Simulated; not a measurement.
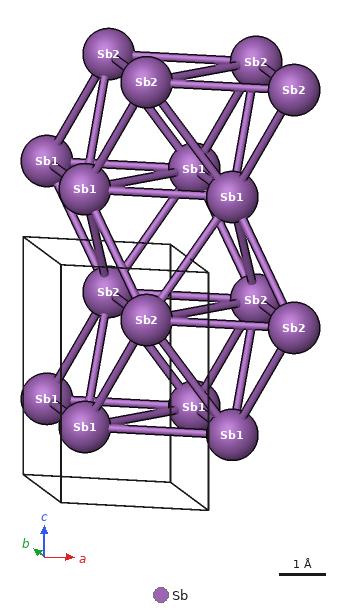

This is a symmetric starting cell of Sb. Style: ball-and-stick. Shown: the cell of the calculation, repeated 2 × 2 × 2 with one cell outlined, slightly off an axis.

All numbers below come from DFT LDA, scalar-relativistic, plane waves, PAW. Settings: plane-wave cutoff 420 eV; k-point mesh 15 × 15 × 8; occupations gaussian; smearing width 0.1 eV; no spin polarisation.

Change: The cell is strained by −7.2 % along c and −1.2 % across it (volume −9.4 %), the atoms keeping their fractional coordinates. No relaxation follows. The starting cell wasn't computed here and needn't be at equilibrium, so the pressure needn't be due to the change alone.

The input:
```yaml
crystal:
  lattice:
    - [3.3282015873, 0.0, 0.0]
    - [-1.6641007937, 2.8823071235, 0.0]
    - [0.0, 0.0, 4.9456537]
  atoms:
    - { symbol: Sb, position: [0.3333333333, 0.6666666667, 0.25] }
    - { symbol: Sb, position: [0.6666666667, 0.3333333333, 0.75] }
basis:
  ecutwfc: 420
kpoints:
  mp_grid: { grid: [15, 15, 8] }
hamiltonian:
  xc: lda
scf:
  occupations: { method: gaussian, width: 0.1 }
output:
  forces: true
  stress: true
  eigenvalues: true
```

> What does the calculation give for the changed structure?

Near-neighbour distances before and after: Sb–Sb 3.299 → 3.132 Å, Sb–Sb 3.369 → 3.328 Å. The space group stays P6_3/mmc (No. 194). The pressure is 6.8 GPa (not all of it need come from the change, since the unchanged cell can be under pressure at this level too). The principal stresses (compression positive) are 6.5 GPa along c and 6.9 GPa across it. All forces vanish by symmetry.

Drawn alike, the variant:

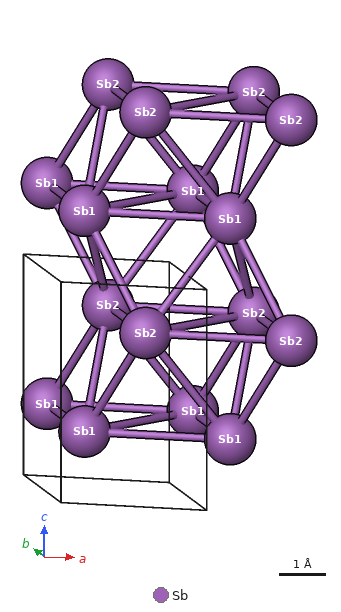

Cost: the LDA single point behind this (2 atoms in its input) needed 2.6 s of wall time on one thread (processor not recorded). The program was a development build.
